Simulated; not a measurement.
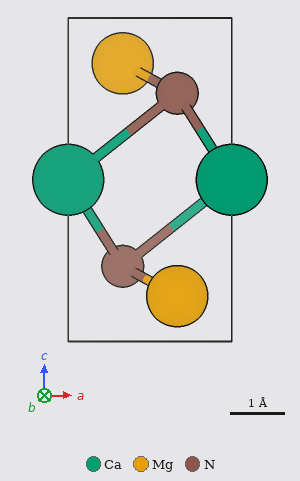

A crystal of CaMg2N2 (P-3m1): the ratio of the cell's length along z to its lengths across, counted as 1 for the reference, is changed at fixed volume (a c/a path), with the atoms kept at their fractional coordinates. x, y and z are the Cartesian axes of the input. The picture shows the reference cell. The picture is a ball-and-stick view of the cell of the calculation, seen along the b axis.

All numbers below come from DFT PBEsol, scalar-relativistic, plane waves, PAW. Set-up: plane-wave cutoff 420 eV; k-point mesh 12 × 12 × 6; occupations gaussian; smearing width 0.05 eV; no spin polarisation. Energies (free energies at the smearing named) are counted from the cell as listed in its source, which wasn't relaxed.

Input file:
```yaml
crystal:
  lattice:
    - [3.5366577909, 0.0, 0.0]
    - [-1.7683288954, 3.0628354914, 0.0]
    - [0.0, 0.0, 6.05850889]
  atoms:
    - { symbol: Ca, position: [0.0, 0.0, 0.5] }
    - { symbol: Mg, position: [0.3333333333, 0.6666666667, 0.8599052] }
    - { symbol: Mg, position: [0.6666666667, 0.3333333333, 0.1400948] }
    - { symbol: "N", position: [0.3333333333, 0.6666666667, 0.23250568] }
    - { symbol: "N", position: [0.6666666667, 0.3333333333, 0.76749432] }
basis:
  ecutwfc: 420
kpoints:
  mp_grid: { grid: [12, 12, 6] }
hamiltonian:
  xc: pbesol
scf:
  occupations: { method: gaussian, width: 0.05 }
output:
  forces: true
  stress: true
  eigenvalues: true
```

Question: Give the energy at each point (the relative ratio: 0.80, 0.85, 0.92, 0.96, 1.00, 1.05, 1.10, 1.20, 1.30).

Answer:
| axial ratio over its reference value | energy change (meV/atom) |
| --- | --- |
| 0.80 | 186.5 |
| 0.85 | 99.6 |
| 0.92 | 26.9 |
| 0.96 | 6.6 |
| 1.00 | 0.0 |
| 1.05 | 9.2 |
| 1.10 | 36.2 |
| 1.20 | 138.4 |
| 1.30 | 297.0 |

Of the computed points the lowest is at the relative ratio 1.00, 0.0 meV/atom. The unrelaxed reference is under a pressure of −0.8 GPa. The distortion keeps the space group P-3m1. At the relative ratio 1.30 the cell of the drawing goes a 3.537 → 3.240 Å, b 3.537 → 3.240 Å, c 6.059 → 7.217 Å. The band gap on the mesh, 2.10 eV in the reference, closes at 1.30.

The computed profile:

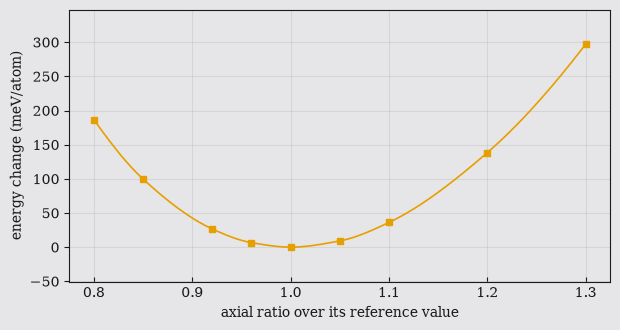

Timing: 9 of the runs behind this (PBEsol single point; inputs of 5 atoms) took 2.8 to 4 s of wall time each (median 3 s), on one thread (processor not recorded). The program was a development build.
